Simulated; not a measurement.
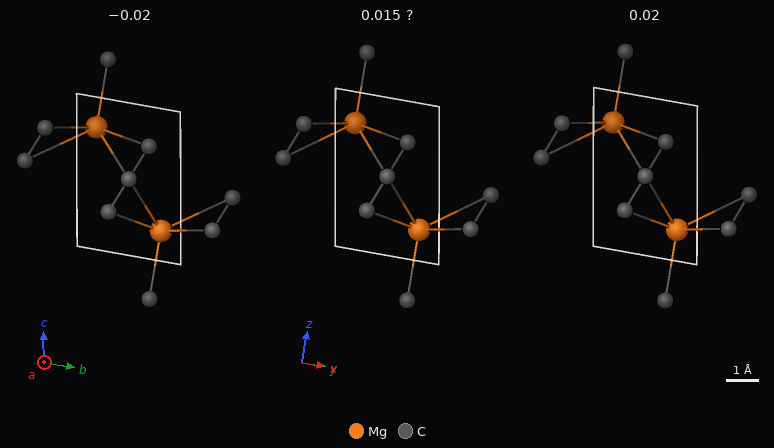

Solid Mg$_{2}$C$_{3}$ (C2/m): the cell is strained along z alone, with the atoms kept at their fractional coordinates. x, y and z are the Cartesian axes of the input. A ball-and-stick model of the cell of the calculation, seen along the a axis.

The calculation used DFT r2SCAN, scalar-relativistic, plane waves, PAW. (plane-wave cutoff 500 eV; k-point mesh 8 × 8 × 6; occupations gaussian; smearing width 0.05 eV; no spin polarisation). Energies (free energies at the smearing named) are counted from the relaxed crystal.

```
 strain  ΔE (meV/atom)
−0.0200           7.45
−0.0150           4.14
−0.0100           1.82
−0.0050           0.45
 0.0000           0.00
 0.0050           0.45
 0.0100           1.75
 0.0150              ?
 0.0175           5.27
 0.0200           6.85
```

One row is withheld. What is its energy?

A straight line between the two neighbours gives 4.10 meV/atom. A cubic through the four nearest rows (0.0050, 0.0100, 0.0175, 0.0200) gives, with Lagrange weights, (−0.0667)(0.45) + (0.3333)(1.75) + (1.0667)(5.27) + (−0.3333)(6.85) = 3.89 meV/atom. The calculation gives 3.90 meV/atom, so the cubic is 0.01 meV/atom too low and the straight line 0.20 meV/atom too high, as the curve bends upwards here.

The whole profile:

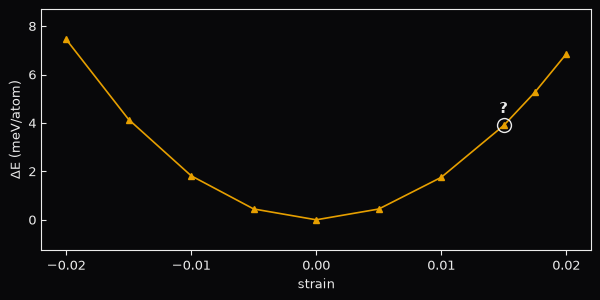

Run times: 9 of the runs behind this (r2SCAN single point; inputs of 5 atoms) needed 12 to 16 s of wall time each (median 12 s), on one thread of Arm Neoverse V2. Launch command: `dft run input.yaml --threads 1 --pin off --max-ram 2560MiB --backend cpu --events-out ev --progress --plain --runs-dir out`. The hosts were shared, so the times are rough. The program was a development build.
